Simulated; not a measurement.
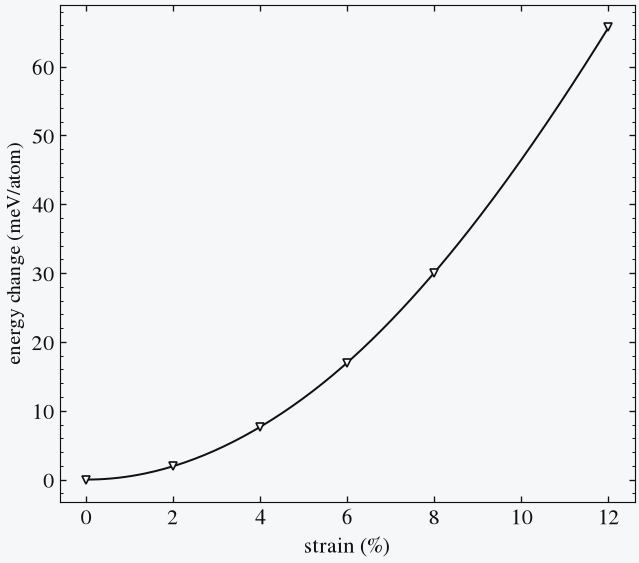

Plotted: energy change against strain.

Computed with an electronic-structure code: energy, stress and cell of a relaxed crystal along a series of strains, atoms and what the cell freedom names relaxed within the symmetry; stress is positive in compression; plane waves with PAW datasets, Γ-centred k mesh; energies extrapolated to zero smearing. Level: r2SCAN, no spin polarisation.

Q: For which of these solids was it computed?
A. Ge, Fd-3m (No. 227), 22.8 Å³/atom, strain kind shear ca
B. C, P6_3/mmc (No. 194), 12.9 Å³/atom, strain kind biaxial ab
C. Cu, P6_3/mmc (No. 194), 11.5 Å³/atom, strain kind isotropic

A: A, Ge: energy change from 0.00 meV/atom to 65.69 meV/atom. The others give: Cu, energy change from 0 meV/atom to 241 meV/atom; C, energy change from 0.00 meV/atom to 29.63 meV/atom.

For C, limits of the calculation: a crossing between the sampled k points may be missed; xc potential rough in thin density.

For Cu, limits of the calculation: given cell holds a small stress on this mesh.

For Ge, limits of the calculation: a crossing between the sampled k points may be missed; narrow smearing for a metal.

Time and hardware: 18 timed runs behind this (inputs of 2 to 12 atoms) needed 19 s to 3.1 min of wall time each (median 69 s), on 1 to 2 threads of various Arm Neoverse and Intel Xeon processors. The hosts were shared, and the program was a development build.
